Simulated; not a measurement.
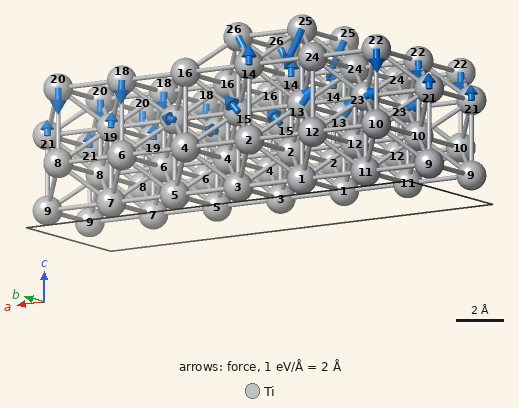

Starting geometry of a slab of composition Ti (cut from the Im-3m phase) with the computed forces as blue arrows. Style: ball-and-stick. Shown: the 1 × 2 repeat of the cell, outlined in the plane, without the vacuum (origin shifted), from a free direction.

Case: stripe of 2 of 6 rows, two steps. 12 atoms are held fixed.

All numbers below come from an electronic-structure code, DFT PBE, scalar-relativistic, plane waves, PAW. Set-up: plane-wave cutoff 420 eV; k-point mesh 2 × 10 × 1; occupations gaussian; smearing width 0.1 eV; no spin polarisation; dipole correction; atoms relaxed in a fixed cell; force threshold 0.02 eV/Å; at most 45 steps.

Q: Is this structure relaxed? If not, where do the atoms go?

A: It isn't relaxed: the largest force vector, on Ti atoms, is 0.92 eV/Å. The final displacements follow the starting forces only in part (cosine between the two patterns 0.56). The largest moves, 0.42 Å, are those of Ti atoms. The cell stays as it was. Near-neighbour distances that change, for instance: Ti–Ti 3.256 → 2.811 Å, Ti–Ti 3.256 → 3.698 Å, Ti–Ti 3.256 → 2.850 Å, Ti–Ti 3.256 → 3.024 Å. Over 6 accepted moves (7 points after the start) the energy falls by 0.692 eV per cell of the calculation. The largest force component left free by the constraints goes from 0.8 to 0.014 eV/Å. The line search rejected the trial step at point 5 of the run, counted from 0.

Timing: a run of the PBE relaxation behind this (26 atoms in its input) needed 9.7 min (wall time) on 4 threads of Intel Xeon 6975P-C (Granite Rapids), with a peak memory of 4.9 GiB. The command was `dft run input.yaml --threads 4 --pin off --max-ram 9216MiB --backend cpu --events-out ev --progress --plain --runs-dir out`. The host was shared with other jobs. The program was a development build.
